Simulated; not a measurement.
## Run report: K4CS2Cl4, single-point calculation (part 2 of 2)

The same run, continued: K4CS2Cl4 (slab, 22 atoms in the cell); DFT PBE+D3(BJ), scalar-relativistic, plane waves, PAW, no spin polarisation; cutoff 420 eV, 2×2×1 k-mesh, Gaussian smearing of 0.05 eV. The structure derives from an entry of the Crystallography Open Database. It belongs to a series of runs on one base structure; here: the whole at its places in the relaxed adsorbed structure.

Geometry of the input (Å; fractional positions):
```
8.8578  0.0000  0.0000
-4.4289  7.6711  0.0000
0.0000  0.0000  25.1935
Cl 0.1667  0.3333  0.3175
Cl 0.1667  0.8333  0.3175
Cl 0.6667  0.3333  0.3175
Cl 0.6667  0.8333  0.3175
K  0.3333  0.1667  0.3893
K  0.3333  0.6667  0.3893
K  0.8333  0.1667  0.3893
K  0.8333  0.6667  0.3893
Cl 0.5103  0.5026  0.4784
Cl 0.4972  0.0013  0.4865
Cl -0.0112  0.4903  0.4871
Cl -0.0037  -0.0026  0.4749
K  0.6565  0.3331  0.5457
K  0.6724  0.8339  0.5375
K  0.1743  0.3273  0.5331
K  0.1536  0.8333  0.5370
S  0.3243  0.0948  0.6402
C  0.3654  0.2906  0.6383
S  0.4614  0.4977  0.6380
S  0.8627  0.7265  0.6364
C  0.9468  0.9341  0.6357
S  0.9445  1.1133  0.6371
```

```
SCF converged after 25 iterations
Free energy (F): -25073.473713 eV
Harris-Foulkes:  -25073.473713 eV  (|F-HF|=4.06e-8)
Internal energy: -25073.437557 eV  (E = F + TS)
E sigma→0 (E₀):  -25073.455635 eV
Entropy (-TS):   -0.036156 eV (-1.643 meV/atom)
Fermi energy:    -2.522250 eV
Dipole field:    D = 0.201418 V/Å  (p = 1.905516 e·Å, saw-weighted, corrected)
Work function:   Φ+ = 3.5024 eV   Φ− = 8.5768 eV
Levels:          The Fermi level and band energies are counted from a zero that moves with the ramp; work functions are not
--- Per-component energies (eV) ---
  E_band       = -2093.859599
  E_kinetic    = 3919.931705
  E_local      = -62396.579908  (includes V_loc(G=0)·N_el)
  E_nonlocal   = 499.258338
  E_hartree    = 29438.337262
  E_xc         = -2419.049340
  E_vxc        = -2757.817711  (∫ρ·V_xc dr)
  E_paw        = -14127.907482  (= ΣΔE_a)
  E_vpaw       = -237.939224  (= ΣTr[D̂ρ^β])
  E_aug_tail   = 0.000715  (compensation charges beyond the density's cutoff)
  E_efield     = 0.191903  (sawtooth field / dipole correction)
  E_vefield    = 2.611403  (∫n·V_field dr)
  E_ewald      = 20015.327309
  E_disp       = -2.948058  (pairwise vdW)
  E_smearing   = -0.036156  (= −TS)
  E_closure    = -0.000000  (closes the sum)
  Σ components = -25073.473713   (vs F -25073.473713, Δ=0.00e0)
--- Forces (eV/Å), atoms counted from 1 ---
  atom   1  Cl    -0.00710174     0.01661566     0.77697160
  atom   2  Cl     0.02147472    -0.00918926     0.77221260
  atom   3  Cl     0.00731005    -0.00907604     0.74401831
  atom   4  Cl    -0.02204468     0.00025414     0.75488427
  atom   5  K      0.02280739     0.00650005    -0.77065023
  atom   6  K      0.01233613     0.00743007    -0.76741030
  atom   7  K     -0.02534845     0.00057522    -0.74677622
  atom   8  K     -0.00468798    -0.02090146    -0.76153433
  atom   9  Cl     0.00263663     0.00066784     0.00170274
  atom  10  Cl     0.00091737     0.00375245    -0.00160614
  atom  11  Cl    -0.00225954    -0.00019990    -0.00246374
  atom  12  Cl     0.00026878     0.00028048    -0.00008251
  atom  13  K      0.00135888     0.00236457    -0.00050940
  atom  14  K     -0.00075080    -0.00232980    -0.00453683
  atom  15  K     -0.00011539    -0.00448943     0.00687500
  atom  16  K     -0.00257548    -0.00668041    -0.00702953
  atom  17  S     -0.01472109     0.00298340     0.00345911
  atom  18  C      0.01211330     0.02706096     0.00451631
  atom  19  S     -0.00795365    -0.02563906    -0.00091540
  atom  20  S     -0.00890606    -0.02089413    -0.00677246
  atom  21  C      0.03456325     0.01393210     0.01397923
  atom  22  S     -0.01936073     0.01699402    -0.00830991
  max |Σ_I F_I| component: 3.91e-5 eV/Å
--- Band table (eV) ---
  k-point 0: bands = ["-33.4552", "-33.3095", "-33.2603", "-33.1729", "-31.3559", "-31.2646", "-31.2495", "-31.2024", "-20.2881", "-19.9916", "-18.1549", "-17.8965", "-17.8865", "-17.8455", "-17.8022", "-17.7917", "-16.9438", "-16.9146", "-16.9053", "-16.8350", "-16.7909", "-16.7707", "-16.7516", "-16.7267", "-16.5744", "-16.5054", "-16.4791", "-16.4691", "-15.0612", "-15.0488", "-15.0211", "-14.9940", "-14.8061", "-14.7967", "-14.7871", "-14.7486", "-14.7394", "-14.7162", "-14.7089", "-14.6946", "-14.2844", "-14.2632", "-14.2573", "-14.2472", "-11.8875", "-11.7285", "-9.8533", "-9.3793", "-9.0097", "-8.7367", "-8.3799", "-7.6616", "-6.3322", "-6.2821", "-6.2550", "-6.2142", "-6.1820", "-6.0747", "-5.9332", "-5.8945", "-5.8006", "-5.7783", "-5.7598", "-5.7494", "-5.7152", "-5.6950", "-5.6828", "-5.5008", "-3.1084", "-3.1074", "-3.1063", "-2.9406", "-2.7505", "-2.7453", "-2.7400", "-2.6206", "-2.6201", "-2.6198", "-2.5068", "-2.5068", "-2.2701", "-2.2178", "-2.1087", "-1.9528", "-0.7278", "-0.2553", "0.4223", "0.7013", "1.2401", "1.3423", "1.3845", "1.5134", "1.7948", "1.8500", "1.9782", "2.0915", "2.3120", "2.4729", "2.5114", "2.5790", "2.6384", "2.7032"]
  k-point 1: bands = ["-33.4552", "-33.3095", "-33.2603", "-33.1730", "-31.3558", "-31.2646", "-31.2494", "-31.2025", "-20.2475", "-20.0455", "-18.1093", "-17.8972", "-17.8741", "-17.8544", "-17.8071", "-17.8021", "-16.9495", "-16.9275", "-16.9156", "-16.8376", "-16.7916", "-16.7771", "-16.7715", "-16.7487", "-16.5327", "-16.5103", "-16.4678", "-16.4506", "-15.0411", "-15.0398", "-15.0204", "-14.9972", "-14.8178", "-14.8082", "-14.7937", "-14.7494", "-14.7342", "-14.7242", "-14.7129", "-14.7010", "-14.2699", "-14.2656", "-14.2536", "-14.2471", "-12.1067", "-11.5130", "-9.7471", "-9.4157", "-8.9490", "-8.6740", "-8.4643", "-8.0489", "-6.2564", "-6.1455", "-6.1236", "-6.0629", "-6.0118", "-6.0013", "-5.9452", "-5.9159", "-5.8953", "-5.8438", "-5.8067", "-5.7833", "-5.7661", "-5.7203", "-5.7033", "-5.3761", "-3.1562", "-2.9957", "-2.9957", "-2.8487", "-2.8450", "-2.8219", "-2.8206", "-2.7527", "-2.7521", "-2.7419", "-2.7400", "-2.5643", "-2.5642", "-2.4311", "-1.9593", "-1.4315", "-0.0862", "0.0156", "0.7354", "0.9223", "0.9319", "1.1304", "1.2680", "1.3347", "1.5697", "1.6731", "1.9423", "2.0079", "2.0452", "2.0960", "2.2026", "2.2410", "2.4020", "2.4868"]
  k-point 2: bands = ["-33.4552", "-33.3094", "-33.2604", "-33.1729", "-31.3558", "-31.2645", "-31.2496", "-31.2024", "-20.2473", "-20.0457", "-18.1093", "-17.8874", "-17.8699", "-17.8605", "-17.8209", "-17.7984", "-16.9484", "-16.9280", "-16.9101", "-16.8430", "-16.8104", "-16.7842", "-16.7496", "-16.7312", "-16.5450", "-16.5026", "-16.4672", "-16.4581", "-15.0475", "-15.0332", "-15.0205", "-14.9969", "-14.8156", "-14.8095", "-14.7886", "-14.7539", "-14.7430", "-14.7238", "-14.7058", "-14.7017", "-14.2710", "-14.2635", "-14.2551", "-14.2464", "-12.1148", "-11.5172", "-9.7426", "-9.3905", "-8.9421", "-8.6731", "-8.4669", "-8.0473", "-6.2661", "-6.1473", "-6.1100", "-6.0457", "-6.0114", "-5.9818", "-5.9628", "-5.9532", "-5.8839", "-5.8609", "-5.8253", "-5.7868", "-5.7486", "-5.7366", "-5.7040", "-5.3663", "-3.1906", "-2.9968", "-2.9946", "-2.8527", "-2.8410", "-2.8222", "-2.8196", "-2.7546", "-2.7516", "-2.7449", "-2.7365", "-2.5650", "-2.5635", "-2.4629", "-1.9842", "-1.2588", "-0.3559", "-0.0902", "0.4294", "0.8537", "1.1239", "1.2104", "1.2944", "1.5447", "1.7392", "1.8615", "1.9831", "2.0567", "2.1983", "2.2324", "2.3599", "2.4879", "2.5062", "2.6170"]
  k-point 3: bands = ["-33.4552", "-33.3094", "-33.2604", "-33.1729", "-31.3558", "-31.2644", "-31.2497", "-31.2024", "-20.2876", "-19.9916", "-18.1527", "-17.8830", "-17.8682", "-17.8518", "-17.8182", "-17.7916", "-16.9472", "-16.9278", "-16.9167", "-16.8379", "-16.8058", "-16.7836", "-16.7606", "-16.7408", "-16.5298", "-16.5104", "-16.4705", "-16.4479", "-15.0509", "-15.0289", "-15.0227", "-14.9972", "-14.8094", "-14.7988", "-14.7969", "-14.7565", "-14.7433", "-14.7308", "-14.7078", "-14.6975", "-14.2715", "-14.2609", "-14.2570", "-14.2462", "-11.8782", "-11.7253", "-9.8569", "-9.4044", "-8.9958", "-8.7357", "-8.3814", "-7.6630", "-6.2711", "-6.1953", "-6.1622", "-6.1439", "-6.0876", "-6.0158", "-6.0084", "-5.9280", "-5.9067", "-5.8936", "-5.8443", "-5.7891", "-5.7438", "-5.7243", "-5.7008", "-5.5588", "-2.9963", "-2.9949", "-2.8544", "-2.8396", "-2.8232", "-2.8191", "-2.7552", "-2.7500", "-2.7444", "-2.7376", "-2.5644", "-2.5641", "-2.3070", "-2.2047", "-2.1288", "-1.8170", "0.0205", "0.1598", "0.3064", "0.8496", "0.9545", "1.0962", "1.2973", "1.3842", "1.5020", "1.6713", "1.9461", "2.0458", "2.0859", "2.1153", "2.2336", "2.3549", "2.4783", "2.5146"]
```

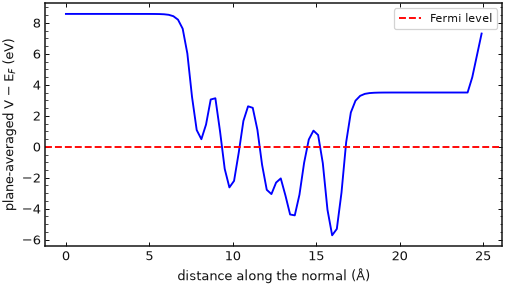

Plane average of the electrostatic potential energy of an electron across the cell, from the Fermi level. The vacuum level lies 3.50 eV above the Fermi level on the upper side and 8.58 eV on the lower.

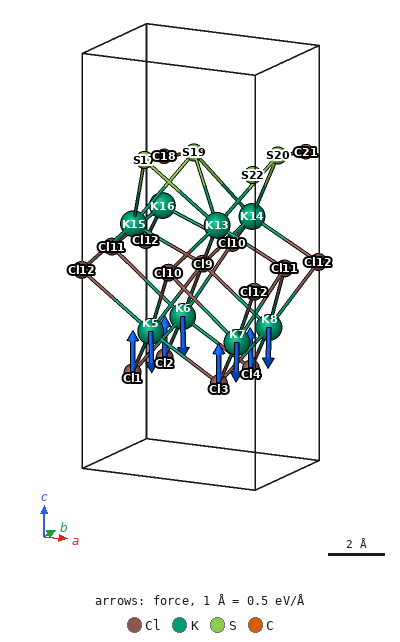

Forces on the atoms as blue arrows (ball-and-stick view of the cell of the calculation, with the vacuum cut short, seen slightly off an axis; atoms are numbered from 1 in the order of the input); the smallest are left out. The largest act on Cl1 (0.78 eV/Å); Cl2 (0.77 eV/Å); K5, K6 (0.77 eV/Å); K8 (0.76 eV/Å), among others. The geometry is not a stationary point of this energy.

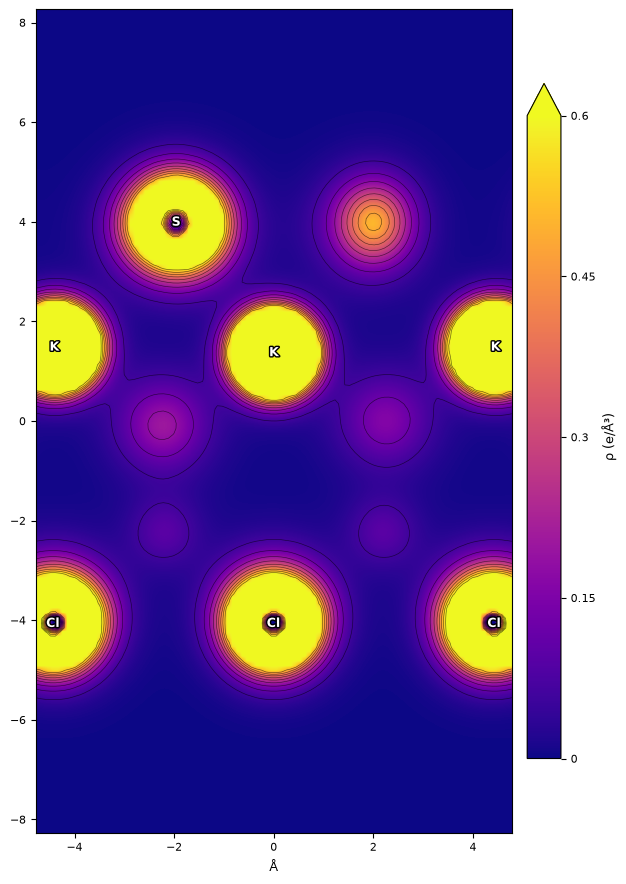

Valence pseudo-density on the (11̄0) plane of the calculation cell, a cut from vacuum to vacuum. K–S (3.28 Å): ρ is about 0.08 e/Å³ halfway. The density dies away to nearly zero in the vacuum. The fields are those of the smooth PAW valence density.

The PBE+D3(BJ) single point behind this (22 atoms in its input) took 12 s on 4 threads of Intel Xeon 6975P-C (Granite Rapids), with a peak memory of 3.7 GiB. The command was `dft run input.yaml --threads 4 --pin off --max-ram 12288MiB --backend cpu --events-out ev --progress --plain --runs-dir out`. The host was shared, and the program was a development build.
